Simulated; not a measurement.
System: LaAu.

Space group Cmcm. Spin-orbit coupling, left out here, splits and shifts the levels of such heavy elements, by tenths of an eV up to several eV. The cell comes from a database of computed structures, not from a measurement.

```yaml
crystal:
  lattice:
    - [3.99267, 0.00000, 0.00000]
    - [0.00000, 11.56062, 0.00000]
    - [0.00000, 0.00000, 4.79286]
  atoms:
    - { symbol: La, position: [0.00000, 0.13502, 0.75000] }
    - { symbol: La, position: [0.50000, 0.63502, 0.75000] }
    - { symbol: La, position: [0.50000, 0.36498, 0.25000] }
    - { symbol: La, position: [0.00000, 0.86498, 0.25000] }
    - { symbol: Au, position: [0.00000, 0.41300, 0.75000] }
    - { symbol: Au, position: [0.50000, 0.91300, 0.75000] }
    - { symbol: Au, position: [0.50000, 0.08700, 0.25000] }
    - { symbol: Au, position: [0.00000, 0.58700, 0.25000] }
```

Computed with DFT PBE, scalar-relativistic, plane waves, PAW.

Question: What makes up the frontier states of this crystal?

Answer: The calculation finds no gap at the Fermi level. The states at the Fermi level: La 5d (75 %), La 4f (10 %) and La 6s (10 %) (semilocal functionals place f levels too near the Fermi level) by Löwdin projection on a minimal orbital set; in space La about 50 % and Au about 50 %. The two measures disagree here: the projection uses a minimal set of atomic orbitals, while the spatial cells share out diffuse density by volume.

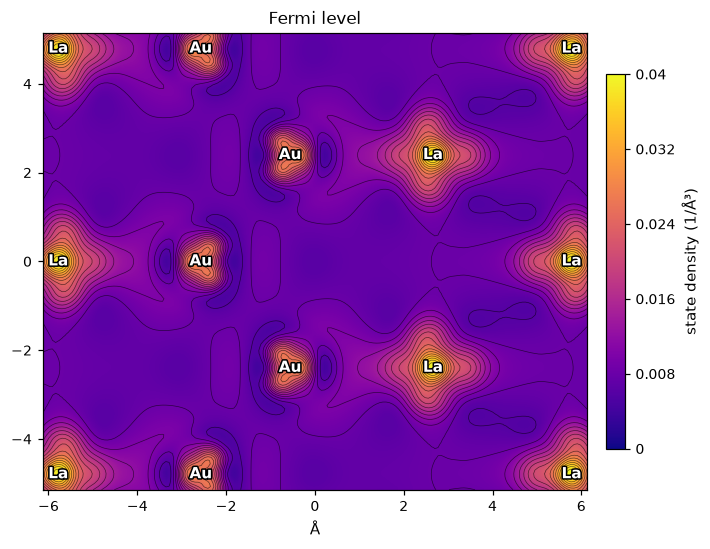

Computed densities of these states (window −0.25 to +0.25 eV about the Fermi level) on the (100) plane of the conventional cell.

In a PAW calculation such maps are meaningful between the atoms, not at the nuclei.

Cost of the run: 89 s on 1 thread of Arm Neoverse N1, with other jobs on the host, peak memory 0.67 GiB.
